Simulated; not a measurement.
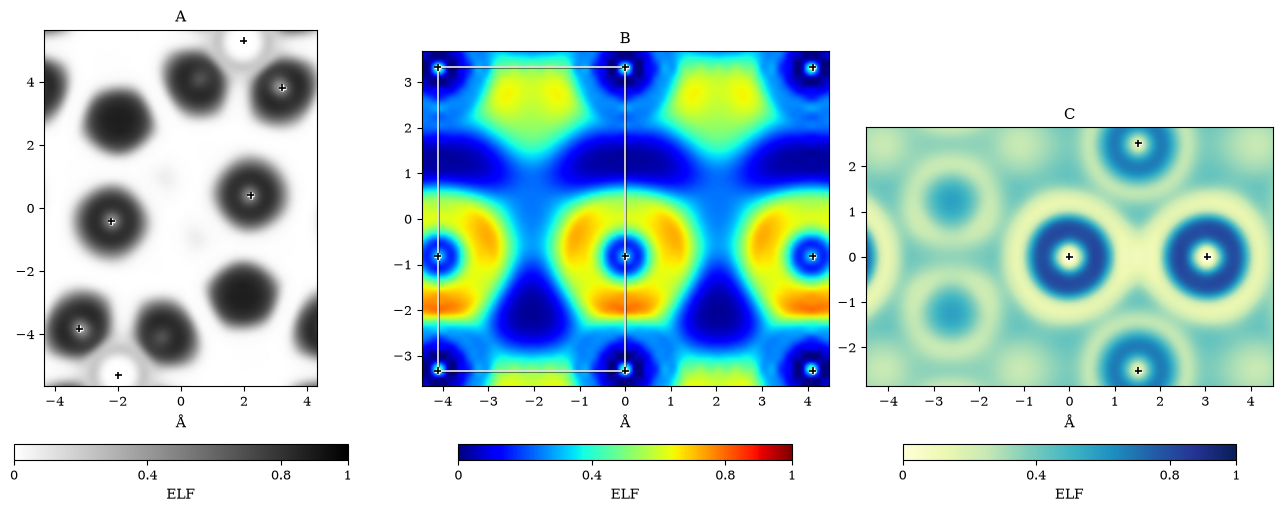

The electron localisation function of 3 systems, each on a plane through atoms (crosses mark nuclei in the plane).

Computed with DFT PBE, scalar-relativistic, plane waves, PAW.

System 1: RbSbF6, the (101̄) plane of the conventional cell. Space group R-3; a cell that goes back to a database of computed crystals (as listed there, or changed since), not necessarily the ambient phase.

```cif
data_structure
_symmetry_space_group_name_H-M 'P 1'
_symmetry_Int_Tables_number 1
_cell_length_a 7.9588
_cell_length_b 7.9588
_cell_length_c 8.0574
_cell_angle_alpha 90.000
_cell_angle_beta 90.000
_cell_angle_gamma 120.000
_cell_volume 442.00
loop_
_atom_site_label
_atom_site_type_symbol
_atom_site_fract_x
_atom_site_fract_y
_atom_site_fract_z
_atom_site_occupancy
Rb1 Rb 0.33333 0.66667 0.16667 1
Rb2 Rb 0.00000 0.00000 0.50000 1
Rb3 Rb 0.66667 0.33333 0.83333 1
Sb1 Sb 0.00000 0.00000 0.00000 1
Sb2 Sb 0.66667 0.33333 0.33333 1
Sb3 Sb 0.33333 0.66667 0.66667 1
F1 F 0.08405 0.22296 0.14081 1
F2 F 0.75071 0.55629 0.47414 1
F3 F 0.41738 0.88963 0.80748 1
F4 F 0.13891 0.91595 0.14081 1
F5 F 0.80558 0.24929 0.47414 1
F6 F 0.47224 0.58262 0.80748 1
F7 F 0.88963 0.47224 0.19252 1
F8 F 0.55629 0.80558 0.52586 1
F9 F 0.22296 0.13891 0.85919 1
F10 F 0.52776 0.41738 0.19252 1
F11 F 0.19442 0.75071 0.52586 1
F12 F 0.86109 0.08405 0.85919 1
F13 F 0.58262 0.11037 0.19252 1
F14 F 0.24929 0.44371 0.52586 1
F15 F 0.91595 0.77704 0.85919 1
F16 F 0.77704 0.86109 0.14081 1
F17 F 0.44371 0.19442 0.47414 1
F18 F 0.11037 0.52776 0.80748 1
```

System 2: GaAs, the (010) plane of the conventional cell. Space group P6₃mc; a structure from a database of computed crystals, not necessarily the ambient phase; changed on purpose from its base cell (biaxial strain in the a-b plane, c and atoms relaxed: +1.5 %).

System 3: ZrRu2, the (11̄0) plane of the conventional cell. Space group P6₃/mmc; changed on purpose from its base cell (volume × 0.91, shape and atoms relaxed); computed pressure about 25 GPa in this cell; computed without spin polarisation.

Question: Match each panel to its system.

Answer: Panel A is system 1, RbSbF6: the plane holds Sb and F. Sb–F (1.92 Å): the ELF peaks at about 0.75 in the valence shell of F, 0.6 Å from its nucleus, and is about 0.25 at the midpoint: no localised pair shows between them. Panel B is system 2, GaAs: the plane holds Ga and As. Ga–As (2.50 Å): the ELF peaks at about 0.80 between the atoms, as expected for a covalent bond. Panel C is system 3, ZrRu2: the plane holds Zr and Ru. Zr–Ru (2.94 Å): the ELF is about 0.25 at the midpoint; no shared electron pair shows on this line.

Wall-clock times: PBE fixed-volume relaxation (12 atoms), 2 min on 2 threads; PBE cell relaxation (2 runs, 4 to 8 atoms), 1.7 to 2.3 min each on 1 to 2 threads. They ran on AMD EPYC 7R43 (Zen 3) or Intel Xeon Platinum 8488C (Sapphire Rapids), where recorded. Launch command of the longest: `dft run input.yaml --threads 2 --pin off --max-ram 5120MiB --backend cpu --events-out ev --progress --plain --runs-dir out`. This isn't a like-for-like benchmark. Some hosts were shared, and the program was a development build.
